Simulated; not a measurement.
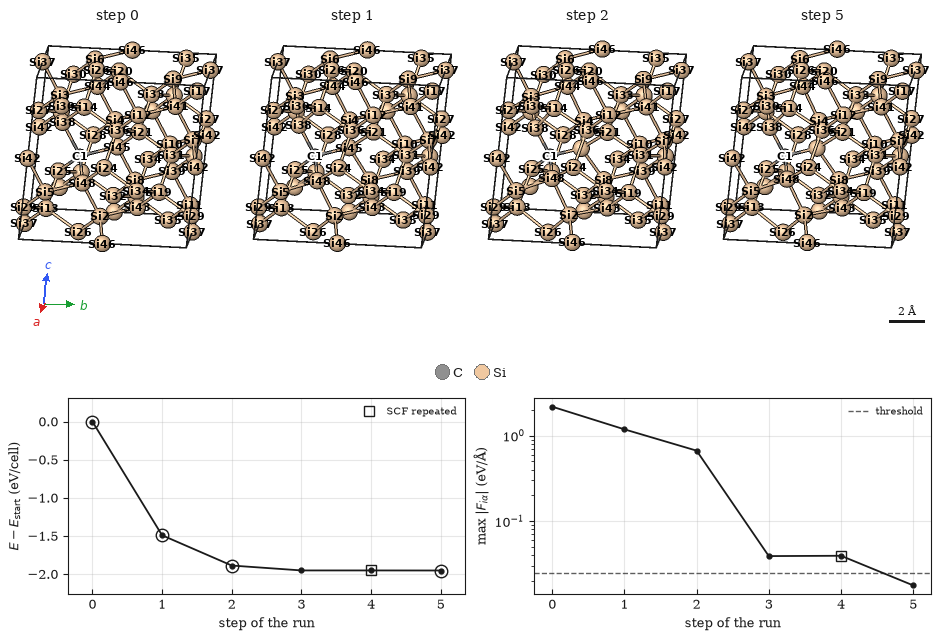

Frames of a relaxation of a defect cell of composition Si$_{47}$C, marked on the history of the run. Style: ball-and-stick. Shown: the cell of the calculation (origin shifted), from a free direction.

Case: C on a Si site (f), charge +0, atoms relaxed at the host's cell.

Theory: DFT PBE, scalar-relativistic, plane waves, PAW. (plane-wave cutoff 420 eV; k-point mesh 2 × 2 × 2; occupations gaussian; smearing width 0.02 eV; mesh shifted by (0.5, 0.5, 0.5); no spin polarisation; atoms relaxed in a fixed cell; force threshold 0.025 eV/Å; at most 45 steps)

### Describe the path.

After 4 accepted moves (5 points after the start) the energy has fallen by 1.952 eV per cell of the calculation. Largest force component: 2.2 eV/Å at the start, 0.018 eV/Å at the end. 1 step only repeated the SCF at the same geometry. The largest moves, 0.34 Å, are those of Si atoms. C stays in place. The cell stays as it was. Among the contacts that change: C–Si 2.363 → 2.019 Å, C–Si 2.381 → 2.050 Å, Si–Si 2.363 → 2.426 Å, Si–Si 2.381 → 2.439 Å. Bond angles that change, for instance: Si–Si–Si 109.8° → 102.1°, Si–Si–Si 109.1° → 116.4°, Si–Si–Si 109.8° → 116.9°. The run took 88 s on 4 threads of Arm Neoverse V1, with other jobs on the host, peak memory 1.6 GiB. From step 0 to 1: Si atoms move most (0.20 Å), energy −1.491 eV per cell of the calculation. From step 1 to 2: Si atoms move most (0.19 Å), energy −0.397 eV per cell of the calculation. From step 2 to 5: a Si atom moves most (0.05 Å), energy −65.1 meV per cell of the calculation.
